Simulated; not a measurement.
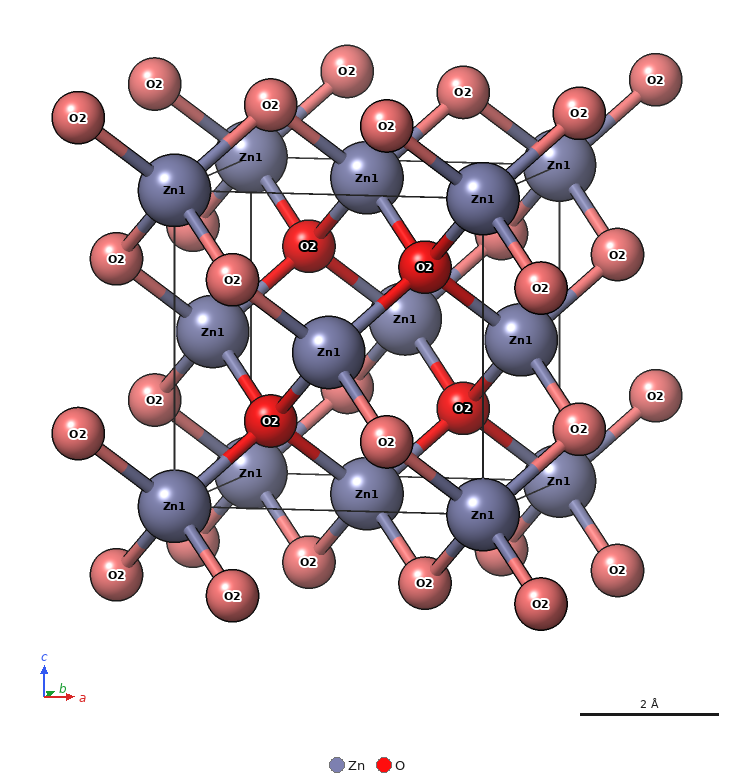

The input geometry of run 1 (ball-and-stick view of the cell 4 times as large as that of the calculation, set on its symmetry axes, seen slightly off an axis; neighbours outside the cell are drawn fainter; atoms are numbered from 1 in the order of the input). Near neighbours in the crystal (not all of them lie inside the picture): Zn has 4 O at 2.00 Å; O has 4 Zn at 2.00 Å.

**What a change does: single-point calculation on ZnO**

System: ZnO (F-43m, 2 atoms in the cell).
Method of run 1: DFT r2SCAN, scalar-relativistic, plane waves, PAW, no spin polarisation.

The structure derives from an entry of the Crystallography Open Database. Text and figures count atoms from 1; the logs count them from 0 in places.

**Input, run 1**
```yaml
crystal:
  lattice:
    - [0.0, 2.3145, 2.3145]
    - [2.3145, 0.0, 2.3145]
    - [2.3145, 2.3145, 0.0]
  atoms:
    - { symbol: Zn, position: [0.0, 0.0, 0.0] }
    - { symbol: O, position: [0.75, 0.75, 0.75] }
basis:
  ecutwfc: 500
kpoints:
  mp_grid: { grid: [10, 10, 10] }
hamiltonian:
  xc: r2scan
scf:
  occupations: { method: gaussian, width: 0.05 }
output:
  forces: true
  stress: true
  eigenvalues: true
```

Hardware: 1 thread of an Arm (aarch64) CPU, shared host.

**Output, shortened to warnings, some set-up lines, iterations and results (run 1)**
```
Basis set: ecut = 500 eV, 609 PW (Γ), exchange–correlation on 96×96×96 points (64 copies of the dense FFT grid, shifted against one another)
Symmetry: 24 space group operations
k-points: 47 of 1000 (time reversal used)
Initial density: superposition of atomic densities (neutral atoms: chi_scale 0, normalization atom), corrected by the library's trained network
[...]
SCF iter   1: F=—  HF=-3894.874211 eV  |F-HF|=—  |Δ(HF+E_count)|=         —  Δρ=1.96e-2  dr2=4.66e-2  dr2_τ=4.39e-2  ethr=1.77e-3  ⟨swp⟩=5.4  Hψ=3452  notcnv=0
SCF iter   2: F=—  HF=-3894.884416 eV  |F-HF|=—  |Δ(HF+E_count)|=   1.02e-2  Δρ=4.17e-3  dr2=2.75e-3  dr2_τ=3.98e-4  ethr=2.59e-4  ⟨swp⟩=2.7  Hψ=1614  notcnv=0
SCF iter   3: F=—  HF=-3894.882247 eV  |F-HF|=—  |Δ(HF+E_count)|=   2.17e-3  Δρ=3.88e-3  dr2=1.33e-3  dr2_τ=8.07e-5  ethr=1.53e-5  ⟨swp⟩=2.0  Hψ=1175  notcnv=0
SCF iter   4: F=—  HF=-3894.882407 eV  |F-HF|=—  |Δ(HF+E_count)|=   1.60e-4  Δρ=1.70e-3  dr2=6.59e-4  dr2_τ=7.41e-5  ethr=7.41e-6  ⟨swp⟩=2.9  Hψ=1026  notcnv=0
SCF iter   5: F=—  HF=-3894.882257 eV  |F-HF|=—  |Δ(HF+E_count)|=   1.51e-4  Δρ=1.14e-4  dr2=3.16e-6  dr2_τ=5.79e-7  ethr=3.66e-6  ⟨swp⟩=2.2  Hψ=821  notcnv=0
SCF iter   6: F=—  HF=-3894.882257 eV  |F-HF|=—  |Δ(HF+E_count)|=   6.14e-7  Δρ=9.46e-5  dr2=1.79e-6  dr2_τ=1.28e-7  ethr=1.76e-8  ⟨swp⟩=2.0  Hψ=1018  notcnv=0
SCF iter   7: F=—  HF=-3894.882257 eV  |F-HF|=—  |Δ(HF+E_count)|=   2.48e-7  Δρ=4.74e-5  dr2=4.53e-7  dr2_τ=9.76e-9  ethr=9.95e-9  ⟨swp⟩=1.0  Hψ=611  notcnv=0
SCF iter   8: F=-3894.882257 eV  HF=-3894.882257 eV  |F-HF|=2.00e-8  |Δ(HF+E_count)|=   8.56e-8  Δρ=1.15e-5  dr2=2.70e-8  dr2_τ=5.74e-10  ethr=5.56e-10  ⟨swp⟩=3.0  Hψ=2320  …
SCF 1 converged in 8 iterations: F = -3894.882257 eV  dr2 = 2.70e-8
SCF converged after 8 iterations
Free energy (F): -3894.882257 eV
Harris-Foulkes:  -3894.882257 eV  (|F-HF|=2.00e-8)
Internal energy: -3894.882257 eV  (E = F + TS)
E sigma→0 (E₀):  -3894.882257 eV
Fermi energy:    6.776580 eV
--- Per-component energies (eV) ---
  E_band       = 14.430940
  E_kinetic    = 304.975986
  E_local      = -2035.132303  (includes V_loc(G=0)·N_el)
  E_nonlocal   = 671.018739
  E_hartree    = 837.989817
  E_xc         = -195.813578
  E_vxc        = -157.135384  (∫ρ·V_xc dr)
  E_paw        = -2014.483758  (= ΣΔE_a)
  E_vpaw       = -454.847420  (= ΣTr[D̂ρ^β])
  E_aug_tail   = 0.000927  (compensation charges beyond the density's cutoff)
  E_vtau       = 9.574612  (kinetic-family band-sum trace: ∫τ·v_τ [+ j·A + Jᵃ·Aᵃ] dr)
  E_ewald      = -1463.223526
  E_core_change = -0.214560  (= ΣΔE_core)
  E_smearing   = -0.000000  (= −TS)
  E_closure    = -0.000000  (closes the sum)
  Σ components = -3894.882257   (vs F -3894.882257, Δ=0.00e0)
--- Forces (eV/Å), atoms counted from 1 ---
  atom   1  Zn    -0.00000000     0.00000000     0.00000000
  atom   2  O     -0.00000000     0.00000000    -0.00000000
  max |Σ_I F_I| component: 1.97e-16 eV/Å
--- Stress (GPa, compression-positive) ---
       -6.706089       0.000000      -0.000000
        0.000000      -6.706089       0.000000
       -0.000000       0.000000      -6.706089
  P = ⅓ Tr σ = -6.7061 GPa (-67.061 kbar)
```

The input of run 2 differs as follows (lines with − go, lines with + come):
```diff
-  mp_grid: { grid: [10, 10, 10] }
+  mp_grid: { grid: [12, 12, 12] }
```

How does run 2 compare with run 1?

The free energy of run 2 is 0.03 meV per atom lower, which measures how much it depends on this numerical setting. The number of SCF iterations is the same. The irreducible k-points go from 47 to 72.

**Output, shortened to warnings, some set-up lines, iterations and results (run 2)**
```
Basis set: ecut = 500 eV, 609 PW (Γ), exchange–correlation on 96×96×96 points (64 copies of the dense FFT grid, shifted against one another)
Symmetry: 24 space group operations
k-points: 72 of 1728 (time reversal used)
Initial density: superposition of atomic densities (neutral atoms: chi_scale 0, normalization atom), corrected by the library's trained network
[...]
SCF iter   1: F=—  HF=-3894.874235 eV  |F-HF|=—  |Δ(HF+E_count)|=         —  Δρ=1.96e-2  dr2=4.66e-2  dr2_τ=4.39e-2  ethr=1.77e-3  ⟨swp⟩=5.3  Hψ=5250  notcnv=0
SCF iter   2: F=—  HF=-3894.884449 eV  |F-HF|=—  |Δ(HF+E_count)|=   1.02e-2  Δρ=4.17e-3  dr2=2.73e-3  dr2_τ=4.00e-4  ethr=2.59e-4  ⟨swp⟩=2.7  Hψ=2486  notcnv=0
SCF iter   3: F=—  HF=-3894.882298 eV  |F-HF|=—  |Δ(HF+E_count)|=   2.15e-3  Δρ=3.87e-3  dr2=1.33e-3  dr2_τ=7.96e-5  ethr=1.52e-5  ⟨swp⟩=2.0  Hψ=1800  notcnv=0
SCF iter   4: F=—  HF=-3894.882458 eV  |F-HF|=—  |Δ(HF+E_count)|=   1.60e-4  Δρ=1.70e-3  dr2=6.58e-4  dr2_τ=7.38e-5  ethr=7.39e-6  ⟨swp⟩=3.0  Hψ=1577  notcnv=0
SCF iter   5: F=—  HF=-3894.882307 eV  |F-HF|=—  |Δ(HF+E_count)|=   1.51e-4  Δρ=1.12e-4  dr2=3.05e-6  dr2_τ=5.71e-7  ethr=3.66e-6  ⟨swp⟩=2.2  Hψ=1242  notcnv=0
SCF iter   6: F=—  HF=-3894.882308 eV  |F-HF|=—  |Δ(HF+E_count)|=   8.08e-7  Δρ=9.36e-5  dr2=1.75e-6  dr2_τ=1.25e-7  ethr=1.69e-8  ⟨swp⟩=2.0  Hψ=1573  notcnv=0
SCF iter   7: F=—  HF=-3894.882308 eV  |F-HF|=—  |Δ(HF+E_count)|=   2.42e-7  Δρ=4.68e-5  dr2=4.39e-7  dr2_τ=9.43e-9  ethr=9.70e-9  ⟨swp⟩=1.0  Hψ=936  notcnv=0
SCF iter   8: F=-3894.882308 eV  HF=-3894.882308 eV  |F-HF|=1.91e-8  |Δ(HF+E_count)|=   8.24e-8  Δρ=1.13e-5  dr2=2.61e-8  dr2_τ=5.52e-10  ethr=5.56e-10  ⟨swp⟩=3.0  Hψ=3539  …
SCF 1 converged in 8 iterations: F = -3894.882308 eV  dr2 = 2.61e-8
SCF converged after 8 iterations
Free energy (F): -3894.882308 eV
Harris-Foulkes:  -3894.882308 eV  (|F-HF|=1.91e-8)
Internal energy: -3894.882308 eV  (E = F + TS)
E sigma→0 (E₀):  -3894.882308 eV
Fermi energy:    6.776484 eV
--- Per-component energies (eV) ---
  E_band       = 14.429024
  E_kinetic    = 304.975554
  E_local      = -2035.130014  (includes V_loc(G=0)·N_el)
  E_nonlocal   = 671.018367
  E_hartree    = 837.987898
  E_xc         = -195.813760
  E_vxc        = -157.135659  (∫ρ·V_xc dr)
  E_paw        = -2014.483194  (= ΣΔE_a)
  E_vpaw       = -454.846747  (= ΣTr[D̂ρ^β])
  E_aug_tail   = 0.000927  (compensation charges beyond the density's cutoff)
  E_vtau       = 9.574641  (kinetic-family band-sum trace: ∫τ·v_τ [+ j·A + Jᵃ·Aᵃ] dr)
  E_ewald      = -1463.223526
  E_core_change = -0.214560  (= ΣΔE_core)
  E_smearing   = -0.000000  (= −TS)
  E_closure    = 0.000000  (closes the sum)
  Σ components = -3894.882308   (vs F -3894.882308, Δ=0.00e0)
--- Forces (eV/Å), atoms counted from 1 ---
  atom   1  Zn    -0.00000000     0.00000000    -0.00000000
  atom   2  O     -0.00000000     0.00000000     0.00000000
  max |Σ_I F_I| component: 1.97e-16 eV/Å
--- Stress (GPa, compression-positive) ---
       -6.705890      -0.000000      -0.000000
        0.000000      -6.705890       0.000000
       -0.000000       0.000000      -6.705890
  P = ⅓ Tr σ = -6.7059 GPa (-67.059 kbar)
```

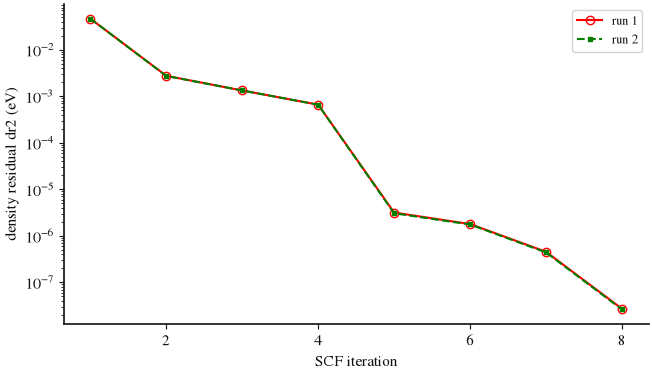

Convergence of the two runs: density residual dr2 against the SCF iteration. Run 1 takes 8 iterations in all, and run 2 takes 8.

**The two runs side by side**

| quantity | run 1 | run 2 |
| --- | --- | --- |
| outcome | converged | converged |
| free energy per atom (eV) | −1947.4411 | −1947.4412 |
| gap on the mesh (eV) | 1.06 | 1.06 |
| pressure (GPa) | −6.71 | −6.71 |
| largest force (eV/Å) | 0.000 | 0.000 |
| SCF iterations | 8 | 8 |
| irreducible k-points | 47 | 72 |
| plane waves at Γ | 609 | 609 |
| wall time (shared host) | 3 s | 4.3 s |

For both runs: The cell is under a tension of 6.7 GPa at this level, so it is not at its volume of zero pressure.
